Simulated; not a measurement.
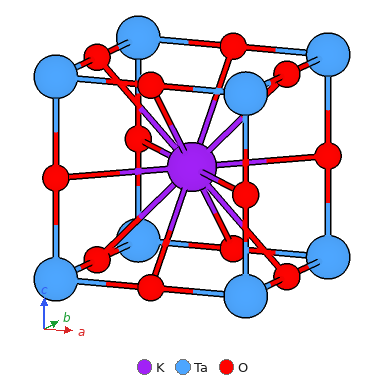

System: KTaO₃, space group Pm-3m (No. 221). The picture shows the conventional cell.

The given structure:
```yaml
crystal:
  lattice:
    - [3.98560, 0.00000, 0.00000]
    - [0.00000, 3.98560, 0.00000]
    - [0.00000, 0.00000, 3.98560]
  atoms:
    - { symbol: K, position: [0.50000, 0.50000, 0.50000] }
    - { symbol: Ta, position: [0.00000, 0.00000, 0.00000] }
    - { symbol: O, position: [0.00000, 0.50000, 0.00000] }
    - { symbol: O, position: [0.00000, 0.00000, 0.50000] }
    - { symbol: O, position: [0.50000, 0.00000, 0.00000] }
```

Computed with an electronic-structure code: volume, enthalpy and cell of a crystal along a series of hydrostatic pressures at zero temperature, keeping its symmetry; changes are against the given cell; the k mesh follows the cell and the gap; plane waves with PAW datasets, Γ-centred k mesh. Level: PBEsol, no spin polarisation.

| setting | value |
| --- | --- |
| wave cutoff | 420 eV |
| occupations | Gaussian |
| k mesh at zero pressure | 8×8×8 |
| smearing width at zero pressure | 0.02 eV |

Predict the volume change and band gap against applied pressure. The applied pressure takes the values −2, 0, 2, 5, 10, 20, 40 GPa.

The volume change falls from 1.02 % at applied pressure −2 GPa to −13.41 % at 40 GPa. The band gap stays open and runs from 2.113 eV at applied pressure −2 GPa to 2.412 eV at 40 GPa.

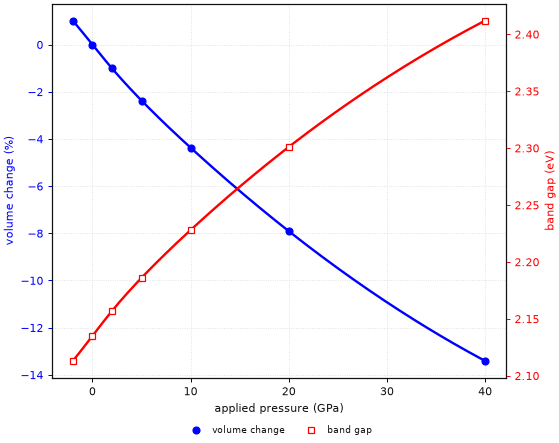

Time and hardware: 7 timed runs behind this (inputs of 5 atoms) needed 7.8 to 16 s of wall time each (median 12 s), on one thread of AMD EPYC 7R43 (Zen 3) or Arm Neoverse V1. Of these: PBEsol cell relaxation, 16 s. Launch command: `dft run input.yaml --threads 1 --pin off --max-ram 2560MiB --backend cpu --events-out ev --progress --plain --runs-dir out`. The hosts were shared with other jobs. The program was a development build.
